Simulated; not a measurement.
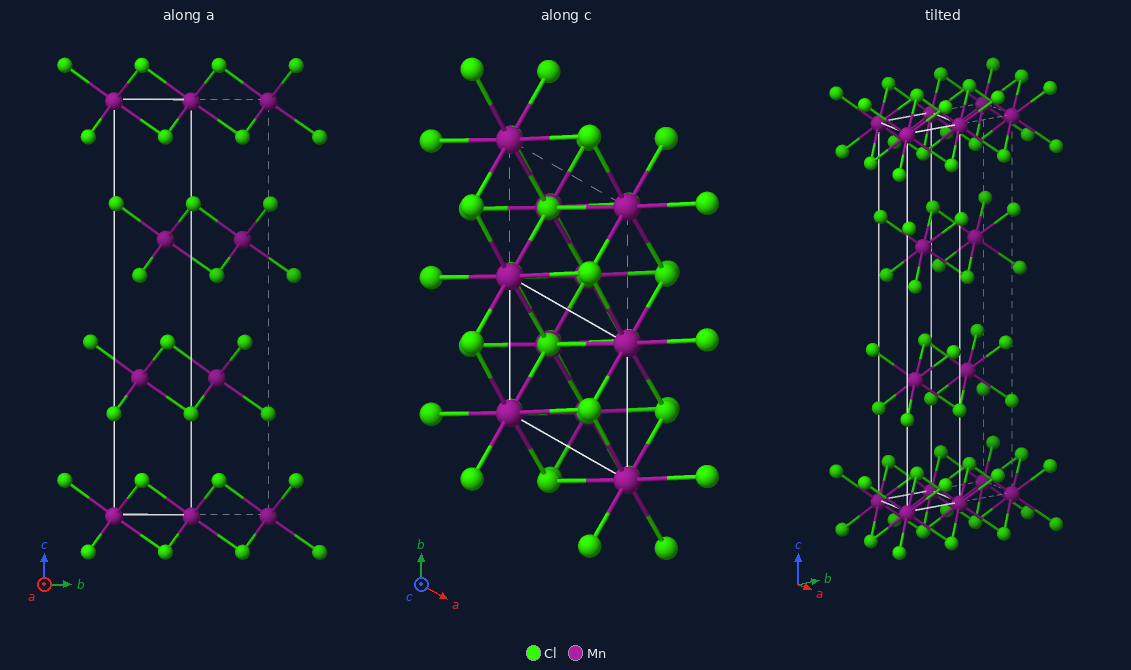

Ball-and-stick drawing of the structure, looking along the a axis, along the c axis and slightly off an axis. A block of 1×2×1 cells is shown, with one drawn cell (a repeat of the simulation cell) in solid outline. Some atoms of the next cells are drawn as well. Cell: a = 3.733 Å, b = 3.769 Å, c = 17.621 Å, α = 90.08°, β = 90.00°, γ = 119.69°.

The stoichiometry is MnCl2. Strictly the space group is Cm (No. 8, within 0.01 Å). It is a distorted form of a rhombohedral (trigonal R) structure, space group R-3m (No. 166) within 0.25 Å: cadmium chloride (CdCl₂) type. There are 9 atoms in the cell: 3 Mn, 6 Cl. Cl bonds to three Mn in a trigonal pyramidal arrangement at about 2.6 to 2.7 Å. Mn is coordinated by six Cl in an octahedral arrangement at about 2.6 to 2.7 Å. The contacts within bonding distance build MnCl2 layers parallel to (001).

The initial geometry was a structure as deposited in the Crystallography Open Database. The cell was then strained or its atoms displaced on purpose. It was set up as input for a calculation with the program.

Timing: the PBE+D3(BJ) single point behind this (3 atoms in its input) was stopped at its time limit after 2 min of wall time on one thread of Arm Neoverse V2, with a peak memory of 0.8 GiB. The host was shared with other jobs. The program was a development build.
